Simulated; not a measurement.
System: BeTe.

The calculation's input:

```
crystal:
  lattice:
    - [0.0, 2.7740648181, 2.7740648181]
    - [2.7740648181, 0.0, 2.7740648181]
    - [2.7740648181, 2.7740648181, 0.0]
  atoms:
    - { symbol: Be, position: [0.0, 0.0, 0.0] }
    - { symbol: Te, position: [0.25, 0.25, 0.25] }
basis:
  ecutwfc: 420
kpoints:
  mp_grid: { grid: [8, 8, 8] }
hamiltonian:
  xc: pbe
scf:
  occupations: { method: gaussian, width: 0.02 }
output:
  forces: true
  stress: true
  eigenvalues: true
  write_density: true
  write_potential: true
  elf: true
  volumetric_format: npy
```

Run with:

```sh
dft run input.yaml --threads 1 --pin off --max-ram 2560MiB --backend cpu --events-out ev --progress --plain --runs-dir out
```

Below, planes, directions and counts refer to the conventional cell (a = 5.55 Å, b = 5.55 Å, c = 5.55 Å, α = 90.00°, β = 90.00°, γ = 90.00°).

Space group F-43m; changed on purpose from its base cell (volume × 0.94); computed pressure about 4 GPa in this cell.

The calculation used DFT PBE, scalar-relativistic, plane waves, PAW.

What can the converged valence pseudo-density and electron localisation function tell about the bonding?

Answer. Be–Te (2.40 Å): ρ at the midpoint is about 0.53 e/Å³; the ELF peaks at about 0.90 between the atoms (a shared electron pair).

Does the calculation make it a metal, or give it a gap?

Answer. It is gapped, with a Kohn–Sham gap of 1.9 eV on the k-point mesh, an upper bound to the gap of this method.

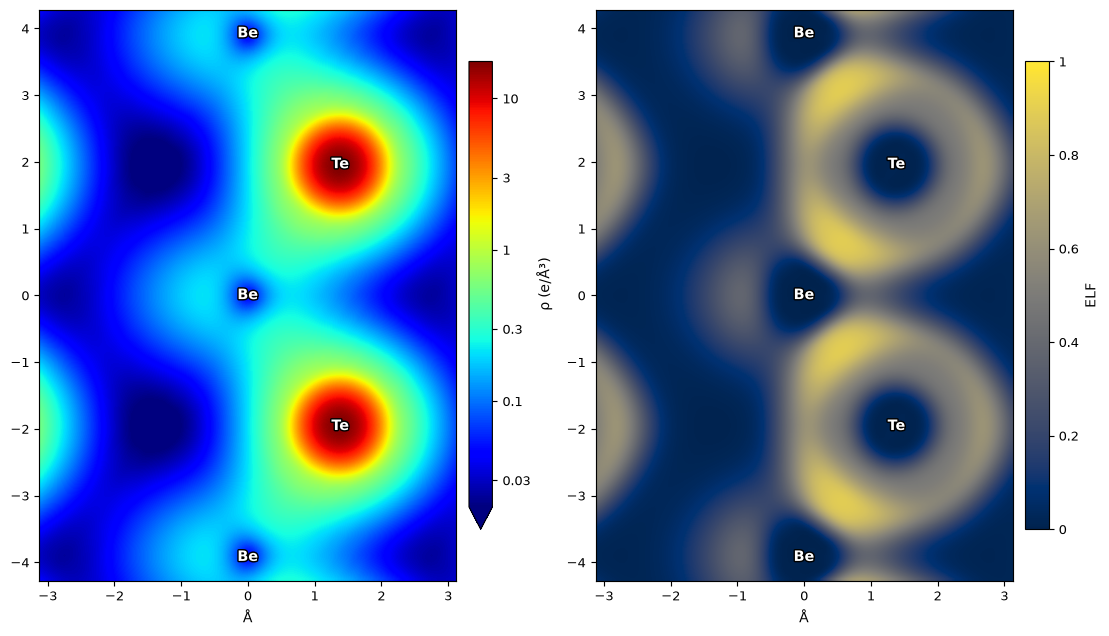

Computed valence pseudo-density and electron localisation function on the (110) plane of the conventional cell, in this order. 

In a PAW calculation such maps are meaningful between the atoms, not at the nuclei.

The PBE single point behind this (2 atoms in its input) took 2.2 s on one thread of Intel Xeon Platinum 8375C (Ice Lake). The host was shared with other jobs. The program was a development build.
